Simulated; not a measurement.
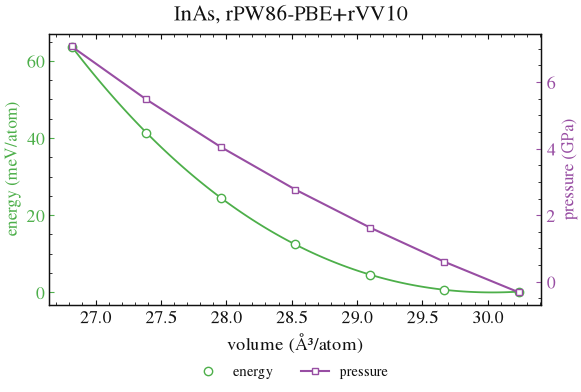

Figure. Energy and pressure against volume for InAs, space group P6_3mc (No. 186).

A third-order Birch–Murnaghan fit gives V0 = 30.04 Å³/atom, B0 = 47.7 GPa and B′ = 4.7. The energy falls from 63.71 meV/atom at volume 26.82 Å³/atom to 0.20 meV/atom at 30.24 Å³/atom. The pressure falls from 7.07 GPa at volume 26.82 Å³/atom to −0.32 GPa at 30.24 Å³/atom, and changes sign near 30.04 Å³/atom.

How it was computed, with an electronic-structure code: plane-wave DFT, no spin polarisation; energies at scaled volumes of the given cell, shape and fractions fixed, counted from the fit's minimum, third-order Birch-Murnaghan fit. Level: rPW86-PBE with rVV10.

- k mesh: 7×7×4
- occupations: Fermi–Dirac
- smearing width: 0.05 eV
- potentials: built-in PAW
- wave cutoff: 420 eV
- density cutoff: 2100 eV

Cell as given: a = 4.311 Å, b = 4.311 Å, c = 7.089 Å, α = 90.00°, β = 90.00°, γ = 120.00°; 4 atoms.

Keep in mind: the functional was run on potentials made for another functional; shape and atomic fractions are frozen while scaling, which makes layered, chain and framework solids too stiff.

Run time: the run behind this (4 atoms in its input) took 24 s of wall time on 2 threads of Intel Xeon Platinum 8581C (Emerald Rapids). The host was shared with other jobs. The program was a development build.
